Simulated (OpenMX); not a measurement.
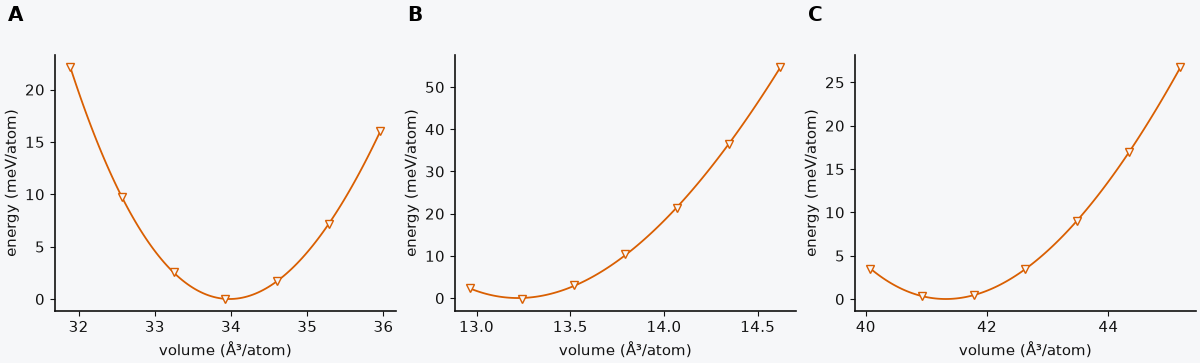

Each panel shows the energy against volume for one of these solids: Cu₃N, Pm-3m (No. 221); I, Cmce (No. 64); Te, P3_121 (No. 152).

How it was computed, with OpenMX 3.8.5: DFT in numerical atomic orbitals with pseudopotentials, no spin polarisation; energies at scaled volumes of the given cell, shape and fractions fixed, counted from the fit's minimum, third-order Birch-Murnaghan fit. Level: LDA.

Q: Match the panels to the solids.

A: A is Te (energy from 0.02 meV/atom to 22.16 meV/atom, V0 33.98 Å³/atom, B0 49.3 GPa); B is Cu₃N (energy from −0.21 meV/atom to 54.75 meV/atom, V0 13.22 Å³/atom, B0 142 GPa); C is I (energy from 0.33 meV/atom to 26.77 meV/atom, V0 41.32 Å³/atom, B0 28.3 GPa).

For I, limits of the calculation: the atomic fractions, and in a volume scan the shape, are frozen while scaling, which makes layered, chain and framework solids too stiff.

For Te, limits of the calculation: few d functions beyond semicore; the atomic fractions, and in a volume scan the shape, are frozen while scaling, which makes layered, chain and framework solids too stiff.

Time and hardware: 21 of the runs behind this (LDA single point; inputs of 3 to 4 atoms) took 71 s to 4 min of wall time each (median 1.9 min), on one thread of various Arm Neoverse and Intel Xeon processors. Launch command of the longest: `openmx Cu3N.dat -nt 1 > Cu3N.std`. The hosts were shared, so the times are rough.
